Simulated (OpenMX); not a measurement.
# Nb: 7 runs along one coordinate

System: Nb (1 atom in the cell).
Method: Kohn-Sham DFT of a periodic cell, PBE, OpenMX 2013 PBE set, no spin polarisation (OpenMX 3.8.5).

The 7 runs differ only in the geometry, by an even scaling of the cell at fixed fractional positions. The structure derives from an entry of the Crystallography Open Database.

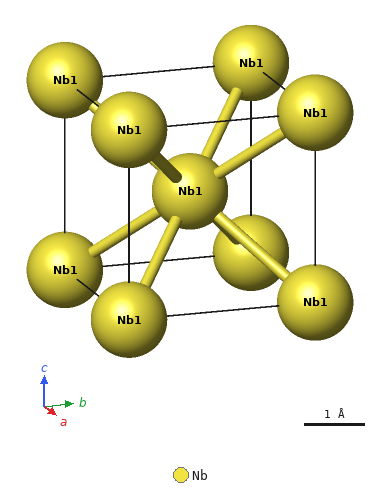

Figure 1. The structure of run 4 (ball-and-stick view of the cell 2 times as large as that of the calculation, set on its symmetry axes, seen slightly off an axis; atoms are numbered from 1 in the order of the input).

**Input of run 4**
```
System.CurrrentDirectory             ./
System.Name                          Nb
DATA.PATH                            ./DFT_DATA13
level.of.stdout                      1
level.of.fileout                     1
Species.Number                       1
<Definition.of.Atomic.Species
  Nb  Nb7.0-s3p2d2           Nb_PBE13
Definition.of.Atomic.Species>

Atoms.Number                         1
Atoms.SpeciesAndCoordinates.Unit     FRAC
<Atoms.SpeciesAndCoordinates
    1  Nb    0.0000000000    0.0000000000    0.0000000000   6.500  6.500
Atoms.SpeciesAndCoordinates>

Atoms.UnitVectors.Unit               Ang
<Atoms.UnitVectors
    -1.6639500000    1.6639500000    1.6639500000
     1.6639500000   -1.6639500000    1.6639500000
     1.6639500000    1.6639500000   -1.6639500000
Atoms.UnitVectors>

scf.XcType                           GGA-PBE
scf.SpinPolarization                 off
scf.ElectronicTemperature            580.226
scf.energycutoff                     350.0
scf.maxIter                          100
scf.EigenvalueSolver                 band
scf.Kgrid                            11 11 11
scf.Mixing.Type                      rmm-diisk
scf.Init.Mixing.Weight               0.05
scf.Min.Mixing.Weight                0.001
scf.Max.Mixing.Weight                0.3
scf.Mixing.History                   25
scf.Mixing.StartPulay                8
scf.criterion                        1.0e-8
scf.stress.tensor                    on
MD.Type                              nomd
```

Command:
```bash
openmx Nb.dat -nt 1 > Nb.std
```

Lattice vectors (Å) and fractional positions of run 4:
```
  -1.663950    1.663950    1.663950
   1.663950   -1.663950    1.663950
   1.663950    1.663950   -1.663950
Nb  0.000000  0.000000  0.000000
```

Run 2 has the same physical settings and fractional positions; its lattice vectors (Å) are:
```
  -1.641461    1.641461    1.641461
   1.641461   -1.641461    1.641461
   1.641461    1.641461   -1.641461
```

**Results, with one run withheld**

| run | volume per atom (Å³) | free energy per atom, from the lowest run given (meV) |
| --- | --- | --- |
| 1 | 17.322 | 43.53 |
| 2 | 17.691 | ? |
| 3 | 18.060 | 4.94 |
| 4 | 18.428 | 0.00 |
| 5 | 18.797 | 3.65 |
| 6 | 19.165 | 14.83 |
| 7 | 19.534 | 32.97 |

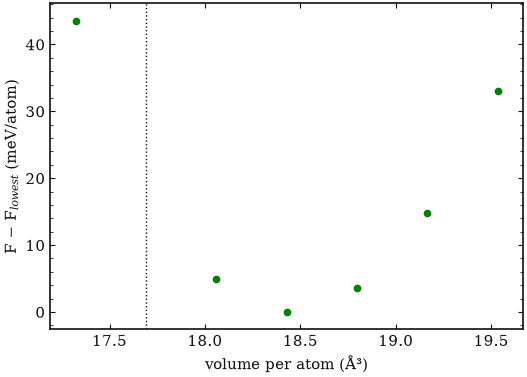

Figure 2. Free energy per atom of the runs given; the dotted line marks run 2.

Fit the runs given and predict run 2.

A cubic polynomial in V^(−2/3) (the Birch–Murnaghan form), fitted to the 6 runs given, misses them by at most 0.06 meV per atom. With x = V^(−2/3) − 0.14282 Å⁻², it reads F = 0.2216 − 913.1 x + 1.1509e+06 x² − 3.8329e+05 x³ (meV per atom). At run 2 it gives 19.08 meV per atom, and the run itself gives 19.18. The fit has its minimum at 18.451 Å³ per atom, where V d²F/dV² gives 182 GPa: the bulk modulus at this level, since symmetry fixes the shape and the positions.

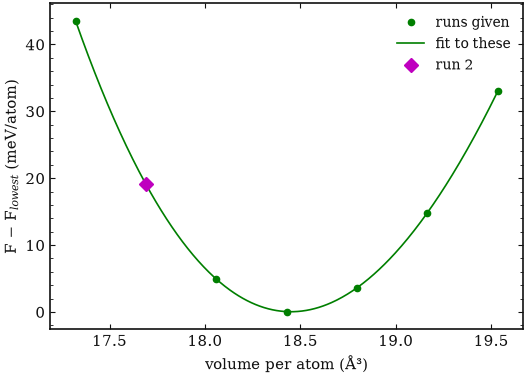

Figure 3. The fit and the withheld run.

**Some lines of the output (run 2)**
```
[...]
  Cell_Volume =    119.384665739770 (Bohr^3)
        Total energy (Hartree) at MD = 1
   kloop=0
   kloop=1
   kloop=665
```

Notes: With a small basis of atomic orbitals these values can differ much from converged plane-wave results.

Cost: 7 timed runs behind this (PBE single point) took 53 to 70 s of wall time each (median 61 s), on one thread of Arm Neoverse N1. The hosts were shared with other jobs.
